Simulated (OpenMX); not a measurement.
# TiS: 7 runs along one coordinate

System: TiS (P-6m2, 2 atoms in the cell).
Method: Kohn-Sham DFT of a periodic cell, PBE, OpenMX 2013 PBE set, no spin polarisation (OpenMX 3.8.5).

The 7 runs differ only in the geometry, by an even scaling of the cell at fixed fractional positions. The structure derives from a Materials Project entry.

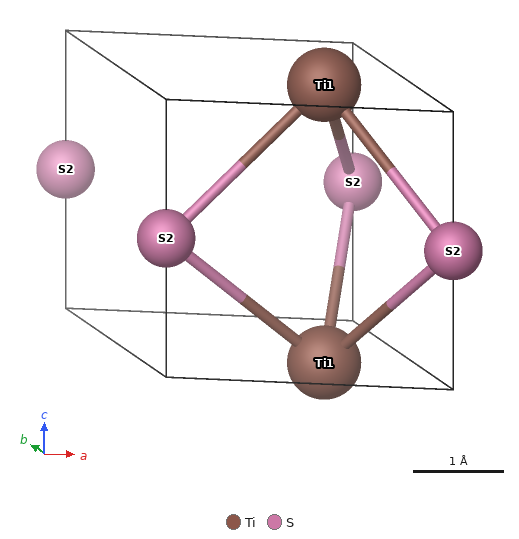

Figure 1. The structure of run 4 (ball-and-stick view of the cell of the calculation, seen slightly off an axis; atoms are numbered from 1 in the order of the input).

**Input of run 4**
```
System.CurrrentDirectory             ./
System.Name                          TiS
DATA.PATH                            ./DFT_DATA13
level.of.stdout                      1
level.of.fileout                     0
Species.Number                       2
<Definition.of.Atomic.Species
  Ti  Ti7.0-s3p2d1           Ti_PBE13
  S   S7.0-s2p2d1f1          S_PBE13
Definition.of.Atomic.Species>

Atoms.Number                         2
Atoms.SpeciesAndCoordinates.Unit     FRAC
<Atoms.SpeciesAndCoordinates
    1  Ti    0.6666666667    0.3333333333    0.0000000000   6.000  6.000
    2  S     0.0000000000    0.0000000000    0.5000000000   3.000  3.000
Atoms.SpeciesAndCoordinates>

Atoms.UnitVectors.Unit               Ang
<Atoms.UnitVectors
     3.2671707815    0.0000000000    0.0000000000
    -1.6335853908    2.8294528953    0.0000000000
     0.0000000000    0.0000000000    3.2170621100
Atoms.UnitVectors>

scf.XcType                           GGA-PBE
scf.SpinPolarization                 off
scf.ElectronicTemperature            580.226
scf.energycutoff                     350.0
scf.maxIter                          100
scf.EigenvalueSolver                 band
scf.Kgrid                            9 9 9
scf.Mixing.Type                      rmm-diisk
scf.Init.Mixing.Weight               0.05
scf.Min.Mixing.Weight                0.001
scf.Max.Mixing.Weight                0.3
scf.Mixing.History                   25
scf.Mixing.StartPulay                8
scf.criterion                        1.0e-8
scf.stress.tensor                    on
MD.Type                              nomd
```

Command:
```bash
openmx TiS.dat -nt 1 > TiS.std
```

Run 6 has the same physical settings and fractional positions; its lattice vectors (Å) are:
```
   3.310165    0.000000    0.000000
  -1.655082    2.866687    0.000000
   0.000000    0.000000    3.259397
```

**Results, with one run withheld**

```tsv
run	volume per atom (Å³)	free energy per atom, from the lowest run given (meV)
1	13.978	29.58
2	14.275	13.10
3	14.572	3.49
4	14.870	0.00
5	15.167	1.81
6	15.465	?
7	15.762	19.62
```

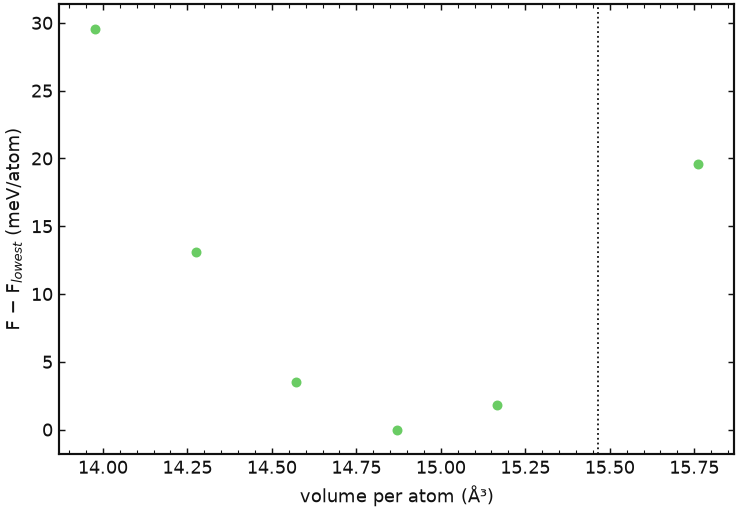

Figure 2. Free energy per atom of the runs given; the dotted line marks run 6.

Fit the runs given and predict run 6.

A cubic polynomial in V^(−2/3) (the Birch–Murnaghan form), fitted to the 6 runs given, misses them by at most 0.05 meV per atom. With x = V^(−2/3) − 0.16626 Å⁻², it reads F = 0.67945 + 1313.1 x + 5.5882e+05 x² + 1.3511e+06 x³ (meV per atom). At run 6 it gives 8.59 meV per atom, and the run itself gives 8.54. The fit has its minimum at 14.909 Å³ per atom, where V d²F/dV² gives 144 GPa. Cell shape and fractional positions are held, so this is the stiffness under even scaling; the relaxed bulk modulus wasn't computed.

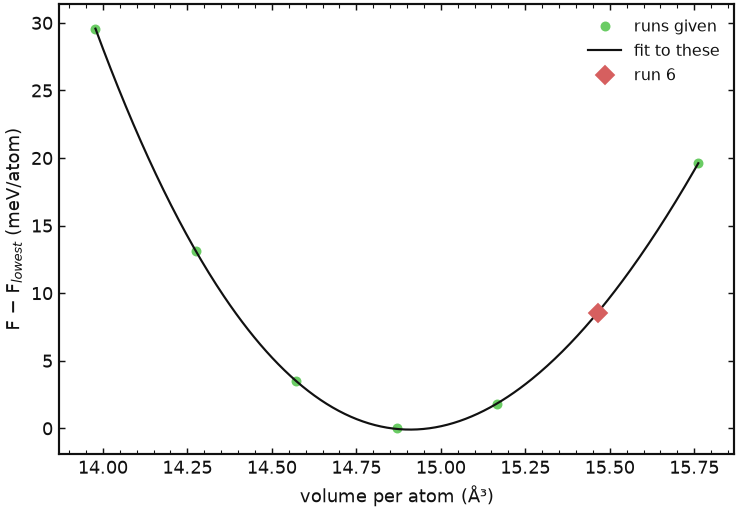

Figure 3. The fit and the withheld run.

**Some lines of the output (run 6)**
```
[...]
  Cell_Volume =    208.719774547718 (Bohr^3)
        Total energy (Hartree) at MD = 1
   kloop=0
   kloop=1
   kloop=364
```

Notes: With a small basis of atomic orbitals these values can differ much from converged plane-wave results.

Cost: 7 timed runs behind this (PBE single point; inputs of 2 atoms) needed 79 s to 1.7 min of wall time each (median 89 s), on one thread of Arm Neoverse V1. The hosts were shared with other jobs.
